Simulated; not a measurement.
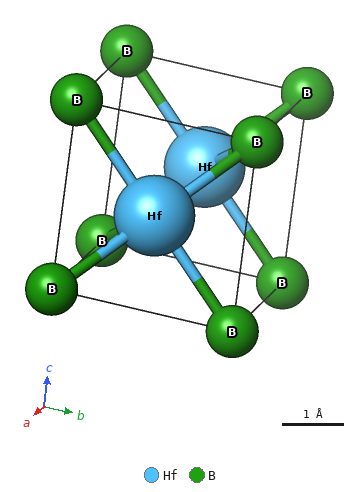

Fig. 1: The structure (ball-and-stick view of the reduced cell, seen slightly off an axis). Near neighbours in the crystal (not all of them lie inside the picture): Hf has 6 B at 2.29 to 2.31 Å; B has 6 Hf at 2.29 to 2.31 Å.

**Field-gradient calculation, with input and output: HfB**

HfB (I4/mmm, 2 atoms in the cell), computed with DFT, LDA, PAW with the program's default frozen-core files, scalar-relativistic, no spin polarisation.

The structure derives from an entry of the Crystallography Open Database. It belongs to a series of runs on one base structure; here: zz strain of -1 %, PAW files.

Input file
```yaml
crystal:
  lattice:
    - [0.0, 2.31, 2.2869]
    - [2.31, 0.0, 2.2869]
    - [2.31, 2.31, 0.0]
  atoms:
    - { symbol: Hf, position: [0.5, 0.5, 0.5] }
    - { symbol: B, position: [0.0, 0.0, 0.0] }
kpoints:
  mp_grid: { grid: [15, 15, 15] }
scf:
  occupations: { method: fermi_dirac, width: 0.05 }
hamiltonian:
  xc: lda
  pseudopotentials: { kind: paw }
output:
  forces: true
  stress: true
  eigenvalues: true
  efg: { contact_densities: true }
  write_density: true
  write_potential: true
  elf: true
  volumetric_format: npy
```

Hardware: 1 thread of Intel Xeon (Sapphire Rapids), 64 GiB of memory available, shared host.

Command:
```bash
dft run input.yaml --threads 1 --pin off --max-ram 3072MiB --backend cpu --events-out ev --progress --plain --runs-dir out
```

Output
```
Hf: output.efg is read without spin–orbit coupling, which moves field gradients at and beside such atoms by some per cent and up to a factor of two; PAW files take it under magnetization.noncollinear and magnetization.spin_orbit
Engine: dft, x86_64-unknown-linux-gnu
Pseudopotentials: kind: paw
Pseudopotential: Hf, paw, valence charge 26, recommended cutoff 420 eV (normal), Hf.paw
Pseudopotential: B, paw, valence charge 3, recommended cutoff 420 eV (normal), B.paw
Functional definition: SPW92
  exchange = slater_x
  correlation = pw_c
Crystal: 2 atoms, lattice volume = 24.406 Å³
Basis set: ecut = 420 eV, 515 PW (Γ)
Bands: 19, of which v1, the nominal top of the filled ones, is band 15 counted from 1 (14 counted from 0)
Symmetry: 16 space group operations
Space group: I4/mmm (ITA 139), of the structure as read, at distance tolerance 2.9e-5 Å
k-points: 288 of 3375
Non-local potential: Hf, projectors of the file, l = 0: 3, l = 1: 2, l = 2: 2, l = 3: 3
Non-local potential: B, projectors of the file, l = 0: 2, l = 1: 2, l = 2: 1
PAW form: soft (Blöchl's): semilocal exchange-correlation on the pseudo side does not see the compensation charge
PAW frozen core: Hf, regenerated for the run's functional, and the local potential with it (the file was generated under x = pbe(κ = 0.804, μ = 0.2195149727645171), c = pbe(β = 0.06672455060314922))
PAW frozen core: B, regenerated for the run's functional, and the local potential with it (the file was generated under x = pbe(κ = 0.804, μ = 0.2195149727645171), c = pbe(β = 0.06672455060314922))
PAW one-centre angular grid: Hf, 590 points (default); XC on 64 Gauss nodes
PAW one-centre angular grid: B, 110 points (default); XC on 64 Gauss nodes
Initial density: superposition of atomic densities (neutral atoms: chi_scale 0, normalization atom), corrected by the library's trained network
Initial wavefunctions: pseudopotential atomic-orbital guess
Functional: x = slater, c = lda
SCF iter   1: F=—  HF=-15627.342890 eV  |F-HF|=—  |Δ(HF+E_count)|=         —  Δρ=6.01e-3  dr2=8.80e-3  ethr=1.77e-3  ⟨swp⟩=5.3  Hψ=23317  notcnv=0
preconditioner: auto → Kerker (q_TF=auto, 2.808 Å⁻¹)  [metal: Δε(μ)=0.015 eV  Ē_g=18.141 eV  σ=0.050 eV  W_gap=0.08  n_scr=14 (ndim 8)  ℏωp=39.1 eV  f_vac=0.000  D(μ)=1.01/eV (n_scr^D=12)]
SCF iter   2: F=—  HF=-15627.340779 eV  |F-HF|=—  |Δ(HF+E_count)|=   2.11e-3  Δρ=3.43e-3  dr2=2.37e-3  ethr=3.03e-5  ⟨swp⟩=2.4  Hψ=10735  notcnv=0  defer=15
SCF iter   3: F=—  HF=-15627.340452 eV  |F-HF|=—  |Δ(HF+E_count)|=   3.27e-4  Δρ=1.28e-3  dr2=3.55e-4  ethr=8.17e-6  ⟨swp⟩=2.0  Hψ=8341  notcnv=0  defer=20
SCF iter   4: F=—  HF=-15627.340211 eV  |F-HF|=—  |Δ(HF+E_count)|=   2.41e-4  Δρ=3.56e-4  dr2=1.39e-5  ethr=1.22e-6  ⟨swp⟩=2.0  Hψ=8643  notcnv=0  defer=21
SCF iter   5: F=—  HF=-15627.340209 eV  |F-HF|=—  |Δ(HF+E_count)|=   1.62e-6  Δρ=8.79e-5  dr2=1.15e-6  ethr=4.79e-8  ⟨swp⟩=2.1  Hψ=9743  notcnv=0  defer=21
SCF iter   6: F=-15627.340208 eV  HF=-15627.340208 eV  |F-HF|=2.88e-8  |Δ(HF+E_count)|=   8.54e-7  Δρ=9.70e-6  dr2=1.68e-8  ethr=3.45e-10  ⟨swp⟩=8.3  Hψ=42151  notcnv=0
SCF 1 converged in 6 iterations: F = -15627.340208 eV  dr2 = 1.68e-8
  greatest PAW one-centre occupation: 0.998 electrons in one spin orbital (limit 2), on the Hf atom at site 0 (counted from 0), in its partial waves of l = 3
SCF converged after 6 iterations
Free energy (F): -15627.340208 eV
Harris-Foulkes:  -15627.340208 eV  (|F-HF|=2.88e-8)
Internal energy: -15627.332169 eV  (E = F + TS)
E sigma→0 (E₀):  -15627.336189 eV
Entropy (-TS):   -0.008039 eV (-4.019 meV/atom)
Fermi energy:    19.569122 eV
--- Per-component energies (eV) ---
  E_band       = 118.140856
  E_kinetic    = 480.120100
  E_local      = -5002.866853  (includes V_loc(G=0)·N_el)
  E_nonlocal   = -1217.568868
  E_hartree    = 2380.622987
  E_xc         = -332.674373
  E_vxc        = -308.695795  (∫ρ·V_xc dr)
  E_paw        = -6760.913298  (= ΣΔE_a)
  E_vpaw       = 1405.902034  (= ΣTr[D̂ρ^β])
  E_aug_tail   = -0.000005  (compensation charges beyond the density's cutoff)
  E_ewald      = -5176.554936
  E_core_change = 2.503077  (= ΣΔE_core)
  E_smearing   = -0.008039  (= −TS)
  E_closure    = -0.000000  (closes the sum)
  Σ components = -15627.340208   (vs F -15627.340208, Δ=0.00e0)
--- Forces (eV/Å), atoms counted from 1 ---
  atom   1  Hf     0.00000000    -0.00000000     0.00000000
  atom   2  B     -0.00000000     0.00000000    -0.00000000
  max |Σ_I F_I| component: 4.89e-29 eV/Å
--- Stress (GPa, compression-positive) ---
       19.174735       0.000000       0.000000
        0.000000      19.174735       0.000000
        0.000000       0.000000      24.251366
  P = ⅓ Tr σ = 20.8669 GPa (208.669 kbar)
--- PAW observables at the nuclei: V_zz in 10²¹ V/m², potentials from the cell's mean, atoms counted from 1 ---
  atom   1  Hf V_zz =    -1.889323   η = 0.0000   by run symmetry: allowed
            electrostatic potential = -14185.870253 V   contact ρ = 7500211.782836 e/Å³
  atom   2  B  V_zz =    -0.022373   η = 0.0000   by run symmetry: allowed
            electrostatic potential = -338.307605 V   contact ρ = 478.145556 e/Å³
--- Band table (eV; the first three rows and the last of 288) ---
  k-point 0: bands = ["-40.2948", "-8.7973", "-8.7932", "-8.7932", "9.6685", "9.6692", "9.6692", "9.6703", "9.7629", "9.7629", "9.7644", "10.0627", "21.6088", "21.6088", "21.7307", "23.6021", "23.6021", "23.6425", "23.6803"]
  k-point 1: bands = ["-40.2927", "-8.8297", "-8.7990", "-8.7970", "9.6675", "9.6707", "9.6720", "9.6728", "9.7601", "9.7608", "9.7637", "10.1949", "21.2157", "21.5386", "21.6326", "22.5939", "22.6488", "23.8614", "24.9798"]
  k-point 2: bands = ["-40.2869", "-8.9270", "-8.8083", "-8.8077", "9.6635", "9.6768", "9.6799", "9.6806", "9.7524", "9.7529", "9.7639", "10.5771", "20.3299", "20.9022", "20.9857", "22.4856", "22.5232", "24.2300", "26.4868"]
  k-point 287: bands = ["-40.2294", "-9.4789", "-9.0844", "-9.0651", "9.6981", "9.6999", "9.7009", "9.7289", "9.7316", "9.7344", "9.7368", "12.9840", "18.3258", "18.7979", "21.6854", "21.9559", "26.1771", "27.2717", "27.3752"]
```

File rho_z.tsv
```
# z_ang	rho[e/angstrom^3]
# format = dft-planar-average/11
# lattice	0.000000000	2.310000000	2.286900000
# lattice	2.310000000	0.000000000	2.286900000
# lattice	2.310000000	2.310000000	0.000000000
# sites	2
# site	72	2.310000000	2.310000000	2.286900000
# site	5	0.000000000	0.000000000	0.000000000
0.000000	3.607173e-1
0.136118	3.637705e-1
0.272236	3.734574e-1
0.408354	3.939471e-1
0.544472	4.386225e-1
0.680590	5.338062e-1
0.816708	7.158088e-1
0.952826	1.017851e0
1.088944	1.447625e0
1.225062	1.964874e0
1.361181	2.475554e0
1.497299	2.855072e0
1.633417	2.995788e0
1.769535	2.855072e0
1.905653	2.475554e0
2.041771	1.964874e0
2.177889	1.447625e0
2.314007	1.017851e0
2.450125	7.158088e-1
2.586243	5.338062e-1
2.722361	4.386225e-1
2.858479	3.939471e-1
2.994597	3.734574e-1
3.130715	3.637705e-1
```

File v_z.tsv
```
# z_ang	v_es[eV]	v_tot[eV]
# format = dft-planar-average/11
# xc	lda
# density_cutoff_ev	1680
# datasets	Hf=:simpson_from_first_knot:soft:shift=-2083067	B=:simpson_from_first_knot:soft:shift=-760788
# lattice	0.000000000	2.310000000	2.286900000
# lattice	2.310000000	0.000000000	2.286900000
# lattice	2.310000000	2.310000000	0.000000000
# sites	2
# site	72	2.310000000	2.310000000	2.286900000
# site	5	0.000000000	0.000000000	0.000000000
0.000000	1.289308e1	1.294722e0
0.136118	1.302464e1	1.426455e0
0.272236	1.337043e1	1.753542e0
0.408354	1.378747e1	2.090994e0
0.544472	1.400358e1	2.133156e0
0.680590	1.374595e1	1.602560e0
0.816708	1.292884e1	4.314427e-1
0.952826	1.171605e1	-1.200952e0
1.088944	1.047743e1	-2.917538e0
1.225062	9.497372e0	-4.405454e0
1.361181	8.822404e0	-5.547357e0
1.497299	8.429769e0	-6.272408e0
1.633417	8.303459e0	-6.519403e0
1.769535	8.429769e0	-6.272408e0
1.905653	8.822404e0	-5.547357e0
2.041771	9.497372e0	-4.405454e0
2.177889	1.047743e1	-2.917538e0
2.314007	1.171605e1	-1.200952e0
2.450125	1.292884e1	4.314427e-1
2.586243	1.374595e1	1.602560e0
2.722361	1.400358e1	2.133156e0
2.858479	1.378747e1	2.090994e0
2.994597	1.337043e1	1.753542e0
3.130715	1.302464e1	1.426455e0
```

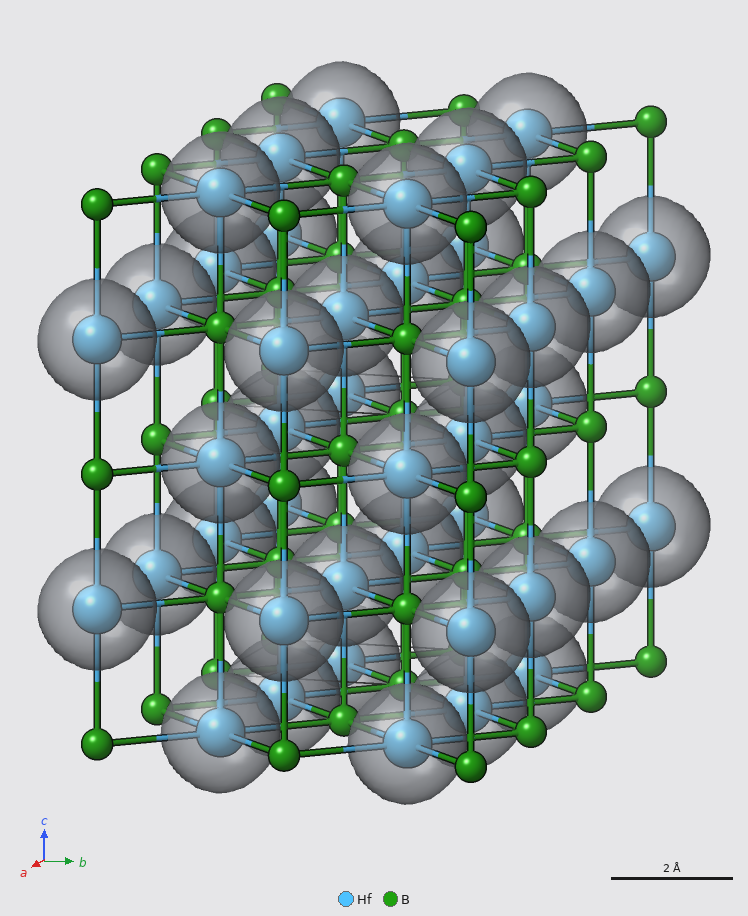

Fig. 2: Isosurface of the valence charge density (pseudo) at 0.8 e/Å³ (grey), seen slightly off an axis. Sticks mark near contacts. The outline is the cell set on symmetry axes. At this value the density breaks into separate islands; it holds about 75 % of the electrons treated as valence (semicore included). It is pinched off along the Hf–B (2.29 Å) contacts. On the grid the lowest density along these lines, outside the cores, is 0.48 e/Å³ (Hf–B, 2.29 Å). The plotted fields are those of the smooth pseudo-waves, so they aren't physical inside the PAW spheres.

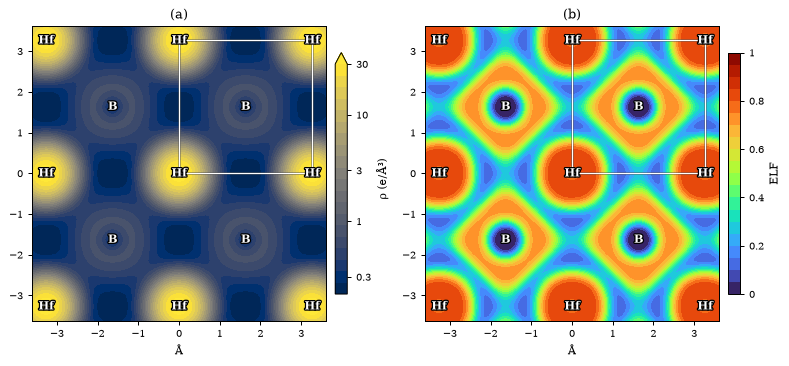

Fig. 3: (a) valence pseudo-density; (b) ELF on the (001) plane of the conventional cell. Hf–B (2.31 Å): ρ is about 0.51 e/Å³ halfway; the ELF is about 0.25 at the midpoint (no shared pair; the contact is polar). Away from the nuclei the density in this plane falls to 0.21 e/Å³ at its lowest. The strong features right at Hf lie inside the PAW spheres (semicore, d or f shells) and say nothing about bonding.

Key numbers

```csv
quantity,value
outcome,converged
space group (tolerance 0.01 Å),I4/mmm (139)
electrons treated,29
free energy,−15627.3402 eV
Fermi energy,19.569 eV
pressure,20.87 GPa
field gradient V_zz (10²¹ V/m²),"Hf −1.89, B −0.0224"
largest force (length of the vector),under 0.001 eV/Å
wall time,8.6 s
peak memory,0.51 GiB
```

Notes

Warnings of the run: the field gradients leave out spin–orbit coupling. Spin–orbit coupling is left out, which matters for Hf. The cell is under a pressure of 21 GPa at this level, so it is not at its volume of zero pressure.
